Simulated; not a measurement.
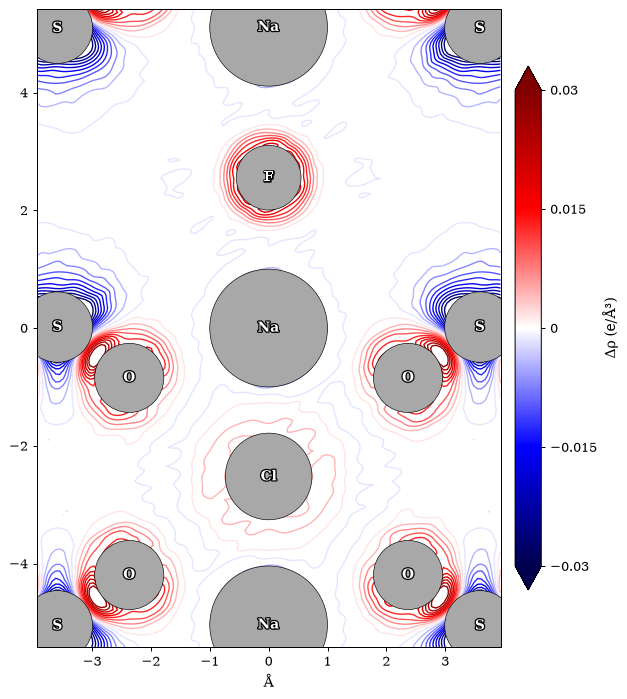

Na6S2ClO8F. Difference of the valence pseudo-densities of two functionals at the same geometry, on the (011̄) plane of the calculation cell: one of PBE and r2SCAN less the other.

Both computed with an electronic-structure code (plane waves, PAW), on the same k-point mesh. Grey discs cover the atomic cores.

Which was subtracted from which, and what does the map show?

It is r2SCAN less PBE. Against PBE, r2SCAN gives more density around Cl (+0.005 e/Å³ on average at 0.9 Å from the nucleus), more density around O (+0.011 e/Å³ on average at 0.7 Å from the nucleus), more density around F (+0.011 e/Å³ on average at 0.7 Å from the nucleus) and a change of +0.030 e/Å³ at the midpoint of S–O.

Of two timed runs behind this (inputs of 18 atoms), the shorter needed 42 s of wall time and the longer 52 s, on one thread of Arm Neoverse V1. The hosts were shared, so the times are rough. The program was a development build.
